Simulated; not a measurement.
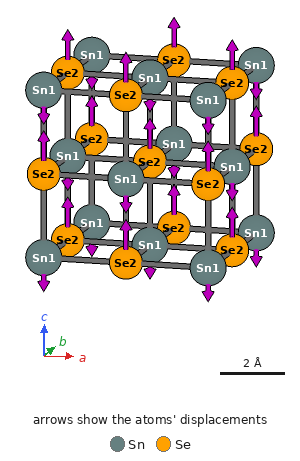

One vibrational mode of crystalline SnSe relaxed at 30 GPa at the zone centre. The purple arrows give the relative displacements of the atoms. A ball-and-stick model of the conventional cell (4 times the calculation's cell), seen slightly off an axis. Lengths and directions refer to the drawn axes.

Level of theory: DFT LDA, scalar-relativistic, plane waves, PAW.

Input
```yaml
crystal:
  lattice:
    - [0.0, 2.686695206, 2.686695206]
    - [2.686695206, 0.0, 2.686695206]
    - [2.686695206, 2.686695206, 0.0]
  atoms:
    - { symbol: Sn, position: [0.0, 0.0, 0.0] }
    - { symbol: Se, position: [0.5, 0.5, 0.5] }
basis:
  ecutwfc: 420
kpoints:
  mp_grid: { grid: [12, 12, 12] }
hamiltonian:
  xc: lda
scf:
  occupations: { method: gaussian, width: 0.01 }
output:
  eigenvalues: true
phonons:
  method: dfpt
  eigenvectors: true
```

Command:
```bash
dft run input.yaml --threads 1 --pin off --max-ram 3072MiB --backend cpu --events-out ev --progress --plain --runs-dir out
```

> What mode is this, and where does it lie in the spectrum?

This is the T₁u mode (triply degenerate; one member of the set is drawn) at 170 cm⁻¹, the only optical level, infrared-active by symmetry. The Se sublattice moves against the Sn sublattice, along c; it stretches short Se–Sn bonds (2.69 Å); the kinetic energy is shared as Se 60 %, Sn 40 %. In this calculation the crystal has no gap, so free carriers would screen its infrared response.

A run of the LDA phonon calculation behind this took 13 s of wall time on one thread of AMD EPYC 9R45 (Zen 5), with a peak memory of 0.73 GiB. The host was shared with other jobs. The program was a development build.
